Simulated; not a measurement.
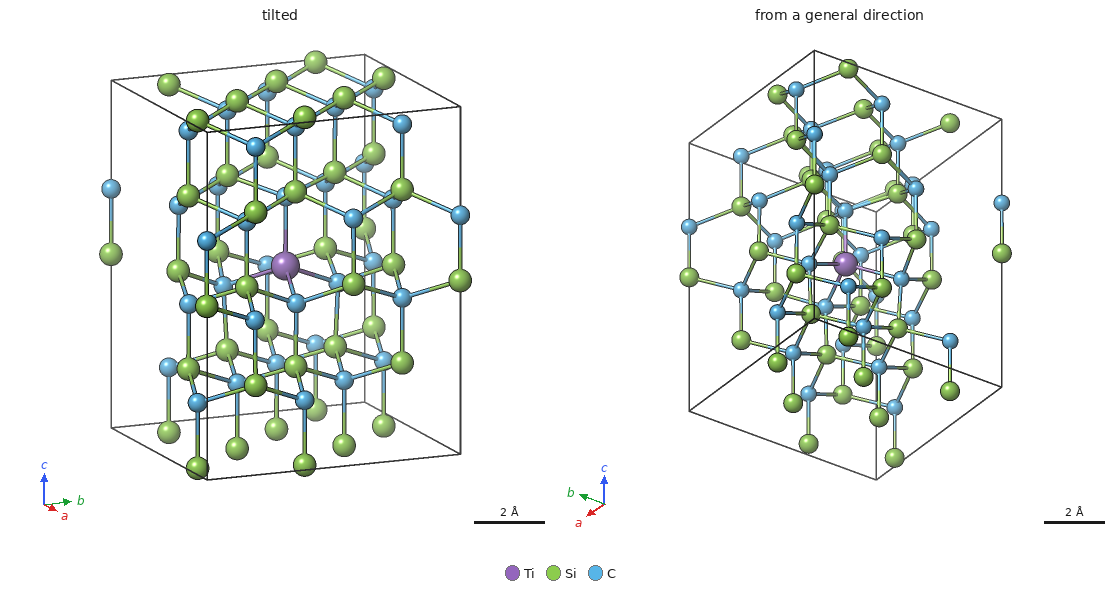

This ball-and-stick model is shown slightly off an axis and from a general direction. The lines enclose the supercell; boundary atoms appear with their images. The host is SiC, in a cell of 64 sites, and the cell carries a charge of -1.

Question: Identify the point defect.

Answer: Titanium on a silicon site (a substitutional impurity). It is bonded to four C in a tetrahedral arrangement at about 2.0 Å.

Computational set-up: DFT PBE, scalar-relativistic, plane waves, PAW, wavefunction cutoff 420 eV, the zone sampled with 2×2×2 points, Gaussian smearing of 0.01 eV, collinear spins.

Question: Is there a net moment in the defective cell?

Answer: Yes, a net moment of 1.0 μB per cell in this solution.

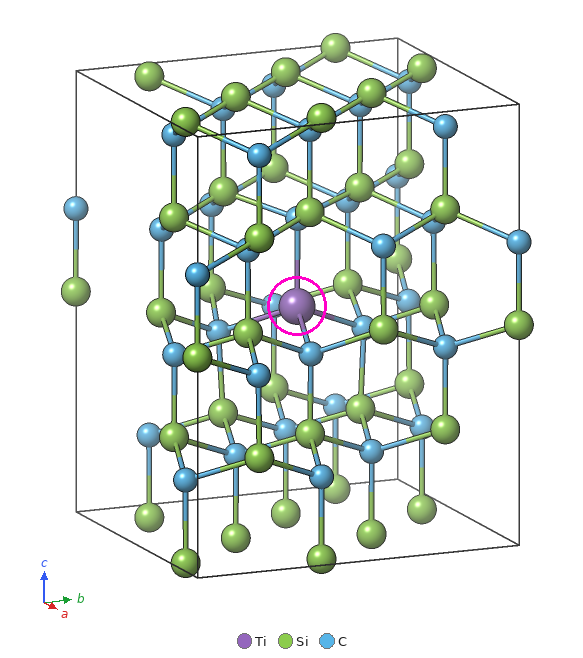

The same cell with a ring at the defect's site.

The atoms were relaxed in the host's cell with DFT PBE, scalar-relativistic, plane waves, PAW.

Timing: the PBE relaxation behind this (64 atoms in its input) took 3.3 min of wall time on 8 threads of Arm Neoverse V2, with a peak memory of 4.8 GiB. The machine was shared, so the time is rough. The program was a development build.
